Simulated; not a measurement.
Input

```
crystal:
  lattice:
    - [3.4007806779, 0.0, 0.0]
    - [-0.0080609508, 3.8602487442, 0.0]
    - [-0.6998625593, -0.108290223, 8.1817118196]
  atoms:
    - { symbol: Ta, position: [0.511287, 0.996231, 0.538261] }
    - { symbol: Ta, position: [0.907262, 0.008562, 0.980151] }
    - { symbol: O, position: [0.580289, 0.000344, 0.773994] }
    - { symbol: O, position: [0.982889, 0.986187, 0.430121] }
    - { symbol: O, position: [0.472474, 0.00858, 0.101431] }
    - { symbol: O, position: [0.493677, 0.493482, 0.54791] }
    - { symbol: O, position: [0.992122, 0.506614, 0.958132] }
hamiltonian:
  xc: hse06
  pseudopotentials: { kind: paw }
kpoints:
  mp_grid: { grid: [6, 6, 2] }
  band_path:
    path:
      - [[0.5, 0.0, 0.0], [0.0, 0.0, 0.0], [0.0, -0.5, 0.0]]
      - [[0.5, -0.5, 0.0], [0.0, 0.0, 0.0], [0.0, 0.5, -0.5]]
      - [[0.5, 0.5, -0.5], [0.0, 0.0, 0.0], [0.0, 0.0, -0.5]]
      - [[0.5, 0.0, -0.5], [0.0, 0.0, 0.0]]
    npoints: 4
scf:
  occupations: { method: fermi_dirac, width: 0.05 }
  n_extra_bands: 17
output:
  forces: true
  stress: true
  eigenvalues: true
  fatbands: false
  write_density: true
  write_potential: true
  elf: true
  volumetric_format: npy
```

Below, planes, directions and counts refer to the conventional cell (a = 3.40 Å, b = 3.86 Å, c = 8.21 Å, α = 90.75°, β = 94.89°, γ = 90.12°).

Space group P1; a structure from a database of computed crystals, not necessarily the ambient phase; not relaxed (largest force 0.7 eV/Å); computed pressure about −6 GPa in this cell.

These are results of Kohn-Sham DFT of a periodic cell, HSE06, built-in PAW, not measurements.

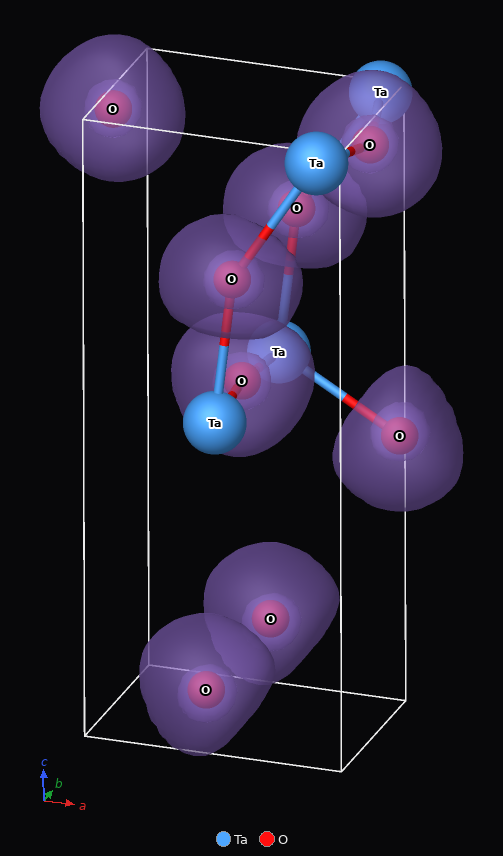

Ta₂O₅. Isosurface of the electron localisation function at 0.7 (purple), seen slightly off an axis. Only the valence region is drawn (cores and ρ < 0.01 e/Å³ removed). Sticks mark near contacts.

### What do the ELF domains correspond to?

At this value the surface marks out five regions wrapped around O (the valence shell of each), counted in one cell of 7 atoms. Any copies at cell faces, edges or corners count once. Along the contacts the grid gives the following. Ta–O (1.85 Å): the ELF peaks at about 0.80 in the valence shell of O, 0.6 Å from its nucleus, and drops to about 0.30 between the two atoms: no localised pair shows between them. Ta–O (1.90 Å): the ELF peaks at about 0.80 in the valence shell of O, 0.6 Å from its nucleus, and drops to about 0.25 between the two atoms: no shared electron pair shows on this line.

Time and hardware: the HSE06 band structure behind this (7 atoms in its input) needed 2.6 min of wall time on one NVIDIA H100 GPU, with 2 threads of AMD EPYC 7R13 (Zen 3). The host was shared, so the time is rough. The program was a development build.
